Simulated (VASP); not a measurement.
## Energy of EuZn₂P₂ along an even scaling of the cell

System: EuZn₂P₂ (P-3m1, 5 atoms in the cell).
Method: Kohn-Sham DFT of a periodic cell, PBEsol, VASP PAW PBE potentials, recommended, spin-polarised (VASP 6.6.1).

The 7 runs differ only in the geometry, by an even scaling of the cell at fixed fractional positions. The structure derives from a Materials Project entry.

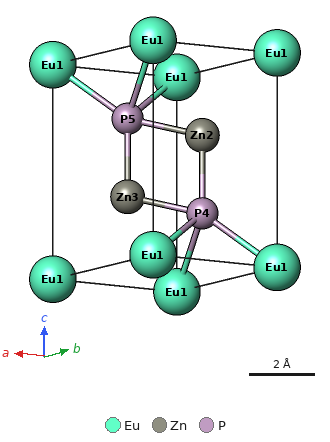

Figure 1. The structure of run 4 (ball-and-stick view of the cell of the calculation, seen at an oblique angle; atoms are numbered from 1 in the order of the input). An atom can appear more than once, as a periodic image.

### INCAR of run 4
```
SYSTEM = EuZn2P2
  ALGO = Normal
  EDIFF = 1E-7
  ENCUT = 520
  GGA = PS
  ISIF = 2
  ISMEAR = -1
  ISPIN = 2
  KPAR = 2
  LASPH = .TRUE.
  LCHARG = .FALSE.
  LMAXMIX = 6
  LORBIT = 11
  LREAL = .FALSE.
  LWAVE = .FALSE.
  MAGMOM = 7 0 0 0 0
  NBANDS = 38
  NELM = 100
  PREC = Accurate
  SIGMA = 0.05
```

### KPOINTS of run 4
```
k-points
0
G
  8 8 4
  0 0 0
```

### POSCAR of run 4
```
EuZn2P2
1.0
    4.0641881185      0.0000000000      0.0000000000
   -2.0320940593      3.5196901564      0.0000000000
    0.0000000000      0.0000000000      6.9107270400
Eu Zn P
1 2 2
Direct
    0.0000000000      0.0000000000      0.0000000000
    0.3333333333      0.6666666667      0.6340585700
    0.6666666667      0.3333333333      0.3659414300
    0.3333333333      0.6666666667      0.2702338200
    0.6666666667      0.3333333333      0.7297661800
```

Command:
```bash
cat potpaw_PBE.64/Eu/POTCAR potpaw_PBE.64/Zn/POTCAR potpaw_PBE.64/P/POTCAR > POTCAR
mpirun -np 2 vasp_std > vasp.out
```

Lattice vectors (Å) and fractional positions of run 4:
```
   4.064188    0.000000    0.000000
  -2.032094    3.519690    0.000000
   0.000000    0.000000    6.910727
Eu  0.000000  0.000000  0.000000
Zn  0.333333  0.666667  0.634059
Zn  0.666667  0.333333  0.365941
P   0.333333  0.666667  0.270234
P   0.666667  0.333333  0.729766
```

Run 5 differs from it as follows:
```diff
-    4.0641881185      0.0000000000      0.0000000000
-   -2.0320940593      3.5196901564      0.0000000000
-    0.0000000000      0.0000000000      6.9107270400
+    4.0911040560      0.0000000000      0.0000000000
+   -2.0455520281      3.5430000420      0.0000000000
+    0.0000000000      0.0000000000      6.9564947780
```

### Results, with one run withheld

| run | volume per atom (Å³) | free energy per atom, from the lowest run given (meV) | pressure (GPa) |
| --- | --- | --- | --- |
| 1 | 18.585 | 1.52 | 1.46 |
| 2 | 18.980 | 0.00 | −0.27 |
| 3 | 19.376 | 2.50 | −1.81 |
| 4 | 19.771 | 8.58 | −3.19 |
| 5 | 20.167 | ? | ? |
| 6 | 20.562 | 30.00 | −5.49 |
| 7 | 20.957 | 44.62 | −6.44 |

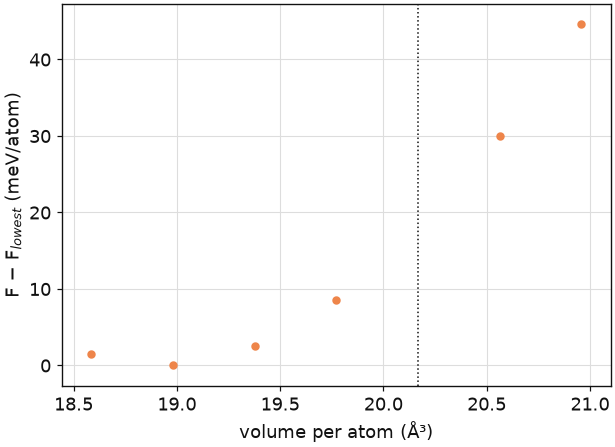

Figure 2. Free energy per atom of the runs given; the dotted line marks run 5.

Estimate the energy of run 5 from the others.

A cubic polynomial in V^(−2/3) (the Birch–Murnaghan form), fitted to the 6 runs given, misses them by at most 0.01 meV per atom. With x = V^(−2/3) − 0.13721 Å⁻², it reads F = 6.8053 − 3788.8 x + 5.197e+05 x² + 1.1522e+06 x³ (meV per atom). At run 5 it gives 17.88 meV per atom, and the run itself gives 17.86. The slope of the fit gives a pressure −dF/dV of −4.36 GPa there, and the run prints −4.41 GPa. The two needn't agree exactly: the fit is approximate, and the printed stress carries an error of its own. The fit has its minimum at 18.925 Å³ per atom, where V d²F/dV² gives 79.4 GPa. Cell shape and fractional positions are held, so this is the stiffness under even scaling; the relaxed bulk modulus wasn't computed.

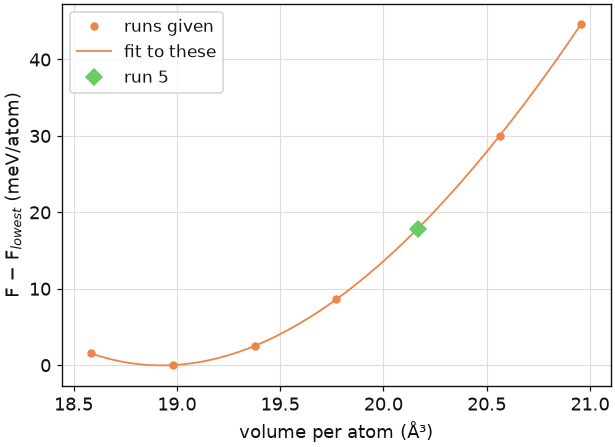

Figure 3. The fit and the withheld run.

### OSZICAR and lines of OUTCAR (run 5)
```
N       E                     dE             d eps       ncg     rms          rms(c)
DAV:   1     0.331731224120E+03    0.33173E+03   -0.21095E+04  7518   0.489E+03
DAV:   2     0.341619379091E+02   -0.29757E+03   -0.26481E+03  7270   0.510E+02
DAV:   3    -0.236927024414E+02   -0.57855E+02   -0.56429E+02  7154   0.161E+02
DAV:   4    -0.286570843192E+02   -0.49644E+01   -0.49329E+01  9454   0.405E+01
DAV:   5    -0.291889040059E+02   -0.53182E+00   -0.53108E+00  9592   0.124E+01    0.352E+01
DAV:   6    -0.308073387287E+02   -0.16184E+01   -0.76146E+00  7922   0.600E+01    0.239E+01
DAV:   7    -0.301437892669E+02    0.66355E+00   -0.28558E+00  8354   0.136E+01    0.849E+00
DAV:   8    -0.302609007508E+02   -0.11711E+00   -0.15106E+00  8620   0.139E+01    0.915E+00
DAV:   9    -0.301119449157E+02    0.14896E+00   -0.65993E-01  7740   0.130E+01    0.429E+00
DAV:  10    -0.300900023894E+02    0.21943E-01   -0.72141E-02  9376   0.422E+00    0.204E+00
DAV:  11    -0.300886939185E+02    0.13085E-02   -0.26843E-02  9152   0.194E+00    0.115E+00
DAV:  12    -0.300883306588E+02    0.36326E-03   -0.83598E-03  9296   0.895E-01    0.405E-01
DAV:  13    -0.300885360038E+02   -0.20535E-03   -0.10097E-03  8980   0.386E-01    0.340E-01
DAV:  14    -0.300884564147E+02    0.79589E-04   -0.26484E-04  9646   0.166E-01    0.220E-01
DAV:  15    -0.300884084339E+02    0.47981E-04   -0.94111E-05  8680   0.127E-01    0.803E-02
DAV:  16    -0.300884008797E+02    0.75541E-05   -0.27085E-05 10158   0.553E-02    0.343E-02
DAV:  17    -0.300883978949E+02    0.29848E-05   -0.11252E-05  9110   0.411E-02    0.157E-02
DAV:  18    -0.300883983218E+02   -0.42686E-06   -0.39226E-06  8504   0.807E-03    0.220E-02
DAV:  19    -0.300883982809E+02    0.40898E-07   -0.16736E-07  5650   0.475E-03
   1 F= -.30088398E+02 E0= -.30079228E+02  d E =-.183405E-01  mag=     6.9902
[... from OUTCAR:]
  free energy    TOTEN  =       -30.08839828 eV
  energy without entropy =      -30.07005777  energy(sigma->0) =      -30.07922803
 E-fermi :   4.3325     XC(G=0): -10.4753     alpha+bet : -9.8895
  free  energy   TOTEN  =       -30.0883982809 eV
  energy  without entropy=      -30.0700577723  energy(sigma->0) =      -30.07922803
```

Wall time of the runs with 5 atoms in the input: PBEsol equation of state (6 runs), 2.8 to 3.1 min each; PBEsol single point, 3 min. They ran on 2 MPI ranks of Intel Xeon Platinum 8488C (Sapphire Rapids). Each time covers all that its run computed. The hosts were shared, so the times are rough.
